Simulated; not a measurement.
Start from this file.

```cif
data_structure
_symmetry_space_group_name_H-M 'P n m a'
_symmetry_Int_Tables_number 62
_cell_length_a 5.1501
_cell_length_b 3.3810
_cell_length_c 5.6151
_cell_angle_alpha 90.000
_cell_angle_beta 90.000
_cell_angle_gamma 90.000
_cell_volume 97.77
loop_
_atom_site_label
_atom_site_type_symbol
_atom_site_symmetry_multiplicity
_atom_site_Wyckoff_symbol
_atom_site_fract_x
_atom_site_fract_y
_atom_site_fract_z
_atom_site_occupancy
Si1 Si 4 c 0.32100 0.75000 0.08465 1
Ni1 Ni 4 c 0.00817 0.25000 0.18860 1
```

Before looking at a picture, describe the arrangement of atoms.

Answer. The stoichiometry is SiNi. The structure has Pnma (No. 62) symmetry and a primitive orthorhombic lattice. Atoms per cell: 8 (4 Si, 4 Ni). The coordination shell of Si holds six Ni at 2.29 to 2.41 Å. About every Ni there are six Si at 2.29 to 2.41 Å. Some metal-metal contacts may not be counted. The bonds build a three-dimensional framework.

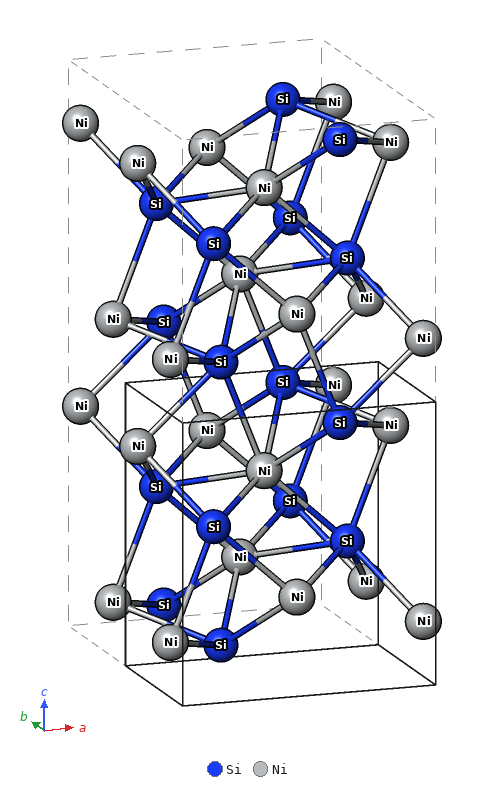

Drawn in the ball-and-stick manner and seen slightly off an axis. A 1×2×2 array of cells is drawn; the conventional unit cell has the solid edges.

The model was built from a measured structure from the Crystallography Open Database. The geometry is the end of a relaxation with the program, DFT PBE, scalar-relativistic, plane waves, PAW.

The PBE cell relaxation behind this (8 atoms in its input) needed 4 min of wall time on one thread of Intel Xeon Platinum 8488C (Sapphire Rapids), with a peak memory of 0.9 GiB. Launch command: `dft run input.yaml --threads 1 --pin off --max-ram 2560MiB --backend cpu --events-out ev --progress --plain --runs-dir out`. The host was shared, and the program was a development build.
